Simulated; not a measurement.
# Run report: Si23C, geometry relaxation (part 3 of 3)

Continued. System: Si23C (slab, 24 atoms in the cell). Method: DFT PBE, scalar-relativistic, plane waves, PAW, no spin polarisation; cutoff 420 eV, 4×4×1 k-mesh, Gaussian smearing of 0.1 eV. The structure derives from an entry of the Crystallography Open Database. The input holds or restrains some coordinates. It belongs to a series of runs on one base structure; here: C in place of Si, atoms relaxed.

Geometry of the input (Å; fractional positions):
```
7.6805  0.0000  0.0000
0.0000  7.6805  0.0000
0.0000  0.0000  24.7887
Si 0.0000  0.2500  0.3631
Si 0.0000  0.7500  0.3631
Si 0.5000  0.2500  0.3631
Si 0.5000  0.7500  0.3631
Si 0.0000  0.0000  0.4178
Si 0.0000  0.5000  0.4178
Si 0.5000  0.0000  0.4178
Si 0.5000  0.5000  0.4178
Si 0.2500  0.0000  0.4726
Si 0.2500  0.5000  0.4726
Si 0.7500  0.0000  0.4726
Si 0.7500  0.5000  0.4726
Si 0.2500  0.2500  0.5274
Si 0.2500  0.7500  0.5274
Si 0.7500  0.2500  0.5274
Si 0.7500  0.7500  0.5274
Si 0.0000  0.2500  0.5822
Si 0.0000  0.7500  0.5822
Si 0.5000  0.2500  0.5822
Si 0.5000  0.7500  0.5822
Si 0.0000  0.0000  0.6369
Si 0.0000  0.5000  0.6369
Si 0.5000  0.0000  0.6369
C  0.5000  0.5000  0.6369
```

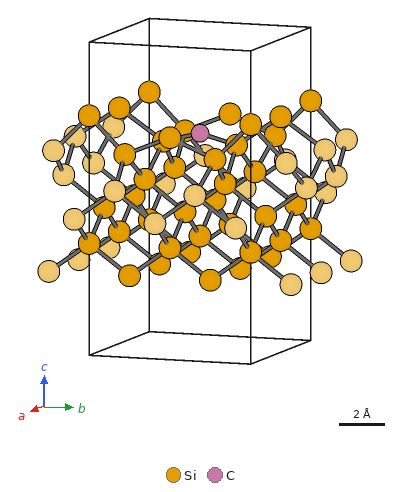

The geometry at step 12 of the log (ball-and-stick view of the cell of the calculation, with the vacuum cut short, seen slightly off an axis; neighbours outside the cell are drawn fainter).

Key numbers:

| quantity | value |
| --- | --- |
| outcome | converged under the restraints of the input |
| electrons treated | 96 |
| free energy | −14857.4312 eV |
| work function, top face | 4.99 eV |
| work function, bottom face | 5.45 eV |
| Fermi energy | −1.554 eV |
| gap on the k-point mesh | none (metallic) |
| final volume | 1462.29 Å³ |
| work function (upper face) | 4.99 eV |
| largest force (length of the vector) at the end, held atoms and coordinates included | 0.223 eV/Å |
| hardware | 4 threads of Arm Neoverse V2, 24 GiB of memory available, shared host |
| wall time | 6.8 min (CPU time 25 min) |
| peak memory | 2.4 GiB |
